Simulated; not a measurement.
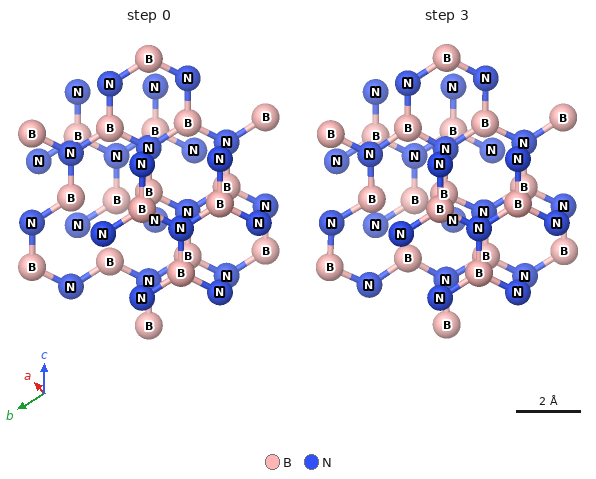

The structure of a defect cell of composition B24N23 before (left) and after (right) a relaxation, at one scale.

The picture is a ball-and-stick view of the atoms within 5.0 Å of the atom that moves most (axes of the cell of the calculation), seen from a free direction.

Case: N vacancy (site f), charge +0, atoms relaxed at the host's cell.

Computed with an electronic-structure code, DFT PBE, scalar-relativistic, plane waves, PAW. (plane-wave cutoff 420 eV; k-point mesh 2 × 2 × 2; occupations gaussian; smearing width 0.01 eV; collinear spin; atoms relaxed in a fixed cell; force threshold 0.025 eV/Å; at most 45 steps)

Describe what moved and what it gained.

Answer. The largest moves, 0.10 Å, are those of B atoms. Largest moves by element: B 0.10 Å, N 0.05 Å. The cell stays as it was. Some distances before and after: B–N 1.450 → 1.469 Å, B–N 1.450 → 1.445 Å. Among the angles between lasting bonds that change: N–B–N 120.0° → 115.0°, N–B–N 120.0° → 115.9°, B–N–B 120.0° → 117.1°. The energy falls by 0.302 eV per cell of the calculation in 3 geometry steps. Largest force component: 1.1 eV/Å at the start, 0.016 eV/Å at the end. Cost: 56 s on 4 threads of Arm Neoverse V2, with other jobs on the host, peak memory 1.9 GiB.

Limits of the set-up: the k-point mesh may be coarse for a cell with partly filled bands; the periodic images lie only 8.4 Å apart, so the values are limited by the cell's size.
